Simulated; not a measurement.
Consider this structure.

```
CELL_PARAMETERS angstrom
4.07369 0.00000 0.00000
0.00000 4.07369 0.00000
0.00000 0.00000 4.89691
ATOMIC_POSITIONS crystal
Ge 0.50000 0.50000 0.50000
Ge 0.00000 0.50000 0.25000
Ge 0.00000 0.00000 0.00000
Ge 0.50000 0.00000 0.75000
```

Characterise the structure given above.

Answer. The element is germanium. The atoms follow space group I4_1/amd (No. 141); the Bravais lattice is body-centred tetragonal. The cell holds four atoms. The Ge atoms are each bonded to four Ge in a distorted tetrahedral arrangement at 2.38 Å. The bonds build a three-dimensional framework.

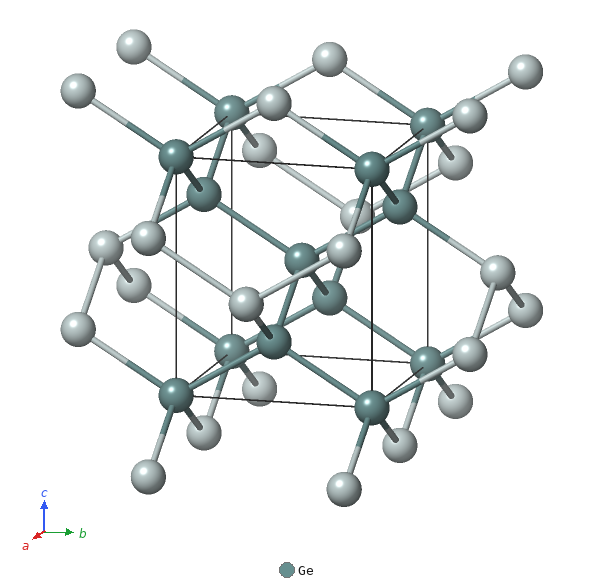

A ball-and-stick rendering, viewed slightly off an axis. One conventional unit cell is framed, with atoms on its boundary repeated. Atoms of adjacent cells appear where they bond to atoms in the box, in fainter colours.

Source of the structure: a measured structure from the Crystallography Open Database. The cell was then strained or its atoms displaced on purpose. The program was used for an electronic-structure calculation on it.

At this level of theory the run's own cell isn't at rest (compressed, at 13 GPa), so its distances can differ from those at equilibrium, the more so the softer the solid.

Run time: the PBE single point behind this (2 atoms in its input) took 19 s of wall time on one thread of Arm Neoverse V1, with a peak memory of 0.52 GiB. The command was `dft run input.yaml --threads 1 --pin off --max-ram 2560MiB --backend cpu --events-out ev --progress --plain --runs-dir out`. The host was shared with other jobs. The program was a development build.
